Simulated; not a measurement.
**Two runs on ZnO**

System: ZnO (4 atoms in the cell).
Method of run 1: DFT LDA, scalar-relativistic, plane waves, PAW, no spin polarisation.

The structure derives from an entry of the Crystallography Open Database. Text and figures count atoms from 1; the logs count them from 0 in places.

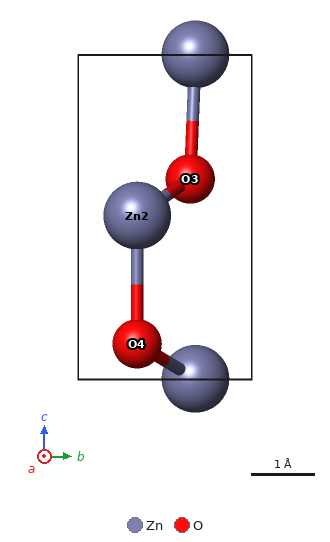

The structure (ball-and-stick view of the cell of the calculation, set on other vectors, along the a axis; atoms are numbered from 1 in the order of the input). Near neighbours in the crystal (not all of them lie inside the picture): Zn has 4 O at 1.88 to 2.04 Å; O has 4 Zn at 1.88 to 2.04 Å.

**Input file, run 1**
```yaml
crystal:
  lattice:
    - [3.1872337797, 0.0, 0.0]
    - [-1.5936168898, 2.760225421, 0.0]
    - [0.0, 0.0, 5.1520568525]
  atoms:
    - { symbol: Zn, position: [0.3248357188, 0.6864963881, -0.0022374483] }
    - { symbol: Zn, position: [0.6597699185, 0.3157145447, 0.4946522764] }
    - { symbol: O, position: [0.3549075622, 0.6625668004, 0.3819189966] }
    - { symbol: O, position: [0.6604868005, 0.3352222668, 0.8898661753] }
basis:
  ecutwfc: 420
kpoints:
  mp_grid: { grid: [12, 12, 6] }
hamiltonian:
  xc: lda
scf:
  occupations: { method: gaussian, width: 0.05 }
output:
  forces: true
  stress: true
  eigenvalues: true
  write_density: true
  write_potential: true
  elf: true
  volumetric_format: npy
```

Launched with:
```bash
dft run input.yaml --threads 1 --pin off --max-ram 2560MiB --backend cpu --events-out ev --progress --plain --runs-dir out
```

Hardware: 1 thread of Arm Neoverse V1, 24 GiB of memory available, shared host.

**Output, shortened to warnings, some set-up lines, iterations and results (run 1)**
```
Basis set: ecut = 420 eV, 881 PW (Γ)
Symmetry: 1 space group operations
k-points: 436 of 864 (time reversal used)
Initial density: superposition of atomic densities (neutral atoms: chi_scale 0, normalization atom), corrected by the library's trained network
[...]
SCF iter   1: F=—  HF=-7603.895645 eV  |F-HF|=—  |Δ(HF+E_count)|=         —  Δρ=1.82e-2  dr2=1.27e-1  ethr=1.77e-3  ⟨swp⟩=6.1  Hψ=42235  notcnv=0
SCF iter   2: F=—  HF=-7603.862574 eV  |F-HF|=—  |Δ(HF+E_count)|=   3.31e-2  Δρ=3.68e-3  dr2=2.57e-3  ethr=3.52e-4  ⟨swp⟩=3.0  Hψ=22672  notcnv=0
SCF iter   3: F=—  HF=-7603.861870 eV  |F-HF|=—  |Δ(HF+E_count)|=   7.04e-4  Δρ=2.08e-3  dr2=1.06e-3  ethr=7.15e-6  ⟨swp⟩=1.0  Hψ=9592  notcnv=0
SCF iter   4: F=—  HF=-7603.861596 eV  |F-HF|=—  |Δ(HF+E_count)|=   2.74e-4  Δρ=7.21e-4  dr2=1.33e-4  ethr=2.95e-6  ⟨swp⟩=2.3  Hψ=16731  notcnv=0
SCF iter   5: F=—  HF=-7603.861517 eV  |F-HF|=—  |Δ(HF+E_count)|=   7.94e-5  Δρ=1.86e-4  dr2=1.13e-5  ethr=3.68e-7  ⟨swp⟩=2.0  Hψ=16568  notcnv=0
SCF iter   6: F=—  HF=-7603.861522 eV  |F-HF|=—  |Δ(HF+E_count)|=   4.81e-6  Δρ=3.39e-5  dr2=4.18e-7  ethr=3.14e-8  ⟨swp⟩=2.2  Hψ=16680  notcnv=0
SCF iter   7: F=—  HF=-7603.861522 eV  |F-HF|=—  |Δ(HF+E_count)|=   4.65e-8  Δρ=2.58e-5  dr2=2.35e-7  ethr=2.78e-10  ⟨swp⟩=9.0  Hψ=72422  notcnv=0
SCF iter   8: F=-7603.861522 eV  HF=-7603.861522 eV  |F-HF|=5.20e-9  |Δ(HF+E_count)|=   2.94e-8  Δρ=7.10e-6  dr2=2.18e-8  ethr=2.78e-10  ⟨swp⟩=5.7  Hψ=61586  notcnv=0
SCF 1 converged in 8 iterations: F = -7603.861522 eV  dr2 = 2.18e-8
SCF converged after 8 iterations
Free energy (F): -7603.861522 eV
Harris-Foulkes:  -7603.861522 eV  (|F-HF|=5.20e-9)
Internal energy: -7603.861522 eV  (E = F + TS)
E sigma→0 (E₀):  -7603.861522 eV
Fermi energy:    7.970825 eV
--- Per-component energies (eV) ---
  E_band       = 69.362061
  E_kinetic    = 612.294873
  E_local      = -3936.756437  (includes V_loc(G=0)·N_el)
  E_nonlocal   = 1344.183531
  E_hartree    = 1611.964643
  E_xc         = -414.751493
  E_vxc        = -291.969727  (∫ρ·V_xc dr)
  E_paw        = -3814.535538  (= ΣΔE_a)
  E_vpaw       = -882.328490  (= ΣTr[D̂ρ^β])
  E_aug_tail   = 0.004312  (compensation charges beyond the density's cutoff)
  E_ewald      = -3009.573539
  E_core_change = 3.308126  (= ΣΔE_core)
  E_smearing   = -0.000000  (= −TS)
  E_closure    = -0.000000  (closes the sum)
  Σ components = -7603.861522   (vs F -7603.861522, Δ=0.00e0)
--- Forces (eV/Å), atoms counted from 1 ---
  atom   1  Zn     0.29750503    -0.54060649     0.24189352
  atom   2  Zn     0.48682741     0.30962320     0.52632961
  atom   3  O     -0.61337837    -0.23470454    -0.09531331
  atom   4  O     -0.17095918     0.46568537    -0.67295932
  max |Σ_I F_I| component: 4.95e-5 eV/Å
--- Stress (GPa, compression-positive) ---
       -0.054311      -1.192947       1.468025
       -1.192947       5.428111      -0.468782
        1.468025      -0.468782      -3.006842
  P = ⅓ Tr σ = 0.7890 GPa (7.890 kbar)
```

The input of run 2 differs as follows (lines with − go, lines with + come):
```diff
+  xc_grid: 2
-  write_density: true
-  write_potential: true
-  elf: true
-  volumetric_format: npy
```

Predict how the results change.

The energy doesn't change within 0.01 meV per atom. The number of SCF iterations is the same.

**Output, shortened to warnings, some set-up lines, iterations and results (run 2)**
```
Basis set: ecut = 420 eV, 881 PW (Γ), exchange–correlation on 48×48×72 points (8 copies of the dense FFT grid, shifted against one another)
Symmetry: 1 space group operations
k-points: 436 of 864 (time reversal used)
Initial density: superposition of atomic densities (neutral atoms: chi_scale 0, normalization atom), corrected by the library's trained network
[...]
SCF iter   1: F=—  HF=-7603.895645 eV  |F-HF|=—  |Δ(HF+E_count)|=         —  Δρ=1.82e-2  dr2=1.27e-1  ethr=1.77e-3  ⟨swp⟩=6.1  Hψ=42235  notcnv=0
SCF iter   2: F=—  HF=-7603.862575 eV  |F-HF|=—  |Δ(HF+E_count)|=   3.31e-2  Δρ=3.68e-3  dr2=2.57e-3  ethr=3.52e-4  ⟨swp⟩=3.0  Hψ=22672  notcnv=0
SCF iter   3: F=—  HF=-7603.861870 eV  |F-HF|=—  |Δ(HF+E_count)|=   7.04e-4  Δρ=2.08e-3  dr2=1.06e-3  ethr=7.15e-6  ⟨swp⟩=1.0  Hψ=9592  notcnv=0
SCF iter   4: F=—  HF=-7603.861597 eV  |F-HF|=—  |Δ(HF+E_count)|=   2.73e-4  Δρ=7.21e-4  dr2=1.33e-4  ethr=2.95e-6  ⟨swp⟩=2.3  Hψ=16715  notcnv=0
SCF iter   5: F=—  HF=-7603.861518 eV  |F-HF|=—  |Δ(HF+E_count)|=   7.96e-5  Δρ=1.86e-4  dr2=1.13e-5  ethr=3.68e-7  ⟨swp⟩=2.0  Hψ=16568  notcnv=0
SCF iter   6: F=—  HF=-7603.861522 eV  |F-HF|=—  |Δ(HF+E_count)|=   4.82e-6  Δρ=3.39e-5  dr2=4.18e-7  ethr=3.14e-8  ⟨swp⟩=2.2  Hψ=16681  notcnv=0
SCF iter   7: F=—  HF=-7603.861523 eV  |F-HF|=—  |Δ(HF+E_count)|=   4.65e-8  Δρ=2.58e-5  dr2=2.35e-7  ethr=2.78e-10  ⟨swp⟩=6.0  Hψ=45277  notcnv=0
SCF iter   8: F=-7603.861523 eV  HF=-7603.861522 eV  |F-HF|=5.21e-9  |Δ(HF+E_count)|=   2.94e-8  Δρ=7.10e-6  dr2=2.18e-8  ethr=2.78e-10  ⟨swp⟩=2.3  Hψ=37001  notcnv=0
SCF 1 converged in 8 iterations: F = -7603.861523 eV  dr2 = 2.18e-8
SCF converged after 8 iterations
Free energy (F): -7603.861523 eV
Harris-Foulkes:  -7603.861522 eV  (|F-HF|=5.21e-9)
Internal energy: -7603.861523 eV  (E = F + TS)
E sigma→0 (E₀):  -7603.861523 eV
Fermi energy:    7.970825 eV
--- Per-component energies (eV) ---
  E_band       = 69.362059
  E_kinetic    = 612.294872
  E_local      = -3936.756437  (includes V_loc(G=0)·N_el)
  E_nonlocal   = 1344.183534
  E_hartree    = 1611.964643
  E_xc         = -414.751493
  E_vxc        = -291.969727  (∫ρ·V_xc dr)
  E_paw        = -3814.535541  (= ΣΔE_a)
  E_vpaw       = -882.328495  (= ΣTr[D̂ρ^β])
  E_aug_tail   = 0.004312  (compensation charges beyond the density's cutoff)
  E_ewald      = -3009.573539
  E_core_change = 3.308126  (= ΣΔE_core)
  E_smearing   = -0.000000  (= −TS)
  E_closure    = -0.000000  (closes the sum)
  Σ components = -7603.861523   (vs F -7603.861523, Δ=0.00e0)
--- Forces (eV/Å), atoms counted from 1 ---
  atom   1  Zn     0.29750578    -0.54060579     0.24191403
  atom   2  Zn     0.48682691     0.30962558     0.52634310
  atom   3  O     -0.61337852    -0.23470394    -0.09530383
  atom   4  O     -0.17095866     0.46568491    -0.67295204
  max |Σ_I F_I| component: 4.49e-6 eV/Å
--- Stress (GPa, compression-positive) ---
       -0.054317      -1.192944       1.468025
       -1.192944       5.428107      -0.468781
        1.468025      -0.468781      -3.006911
  P = ⅓ Tr σ = 0.7890 GPa (7.890 kbar)
```

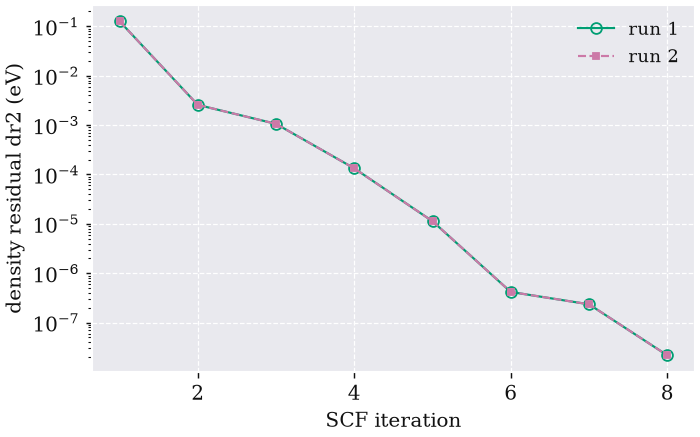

Convergence of the two runs: density residual dr2 against the SCF iteration. Run 1 takes 8 iterations in all, and run 2 takes 8.

**The two runs side by side**

| quantity | run 1 | run 2 |
| --- | --- | --- |
| outcome | converged | converged |
| free energy per atom (eV) | −1900.9654 | −1900.9654 |
| gap on the mesh (eV) | 0.81 | 0.81 |
| pressure (GPa) | 0.79 | 0.79 |
| largest force (eV/Å) | 0.836 | 0.836 |
| SCF iterations | 8 | 8 |
| irreducible k-points | 436 | 436 |
| plane waves at Γ | 881 | 881 |
| wall time (shared host) | 71 s | 54 s |
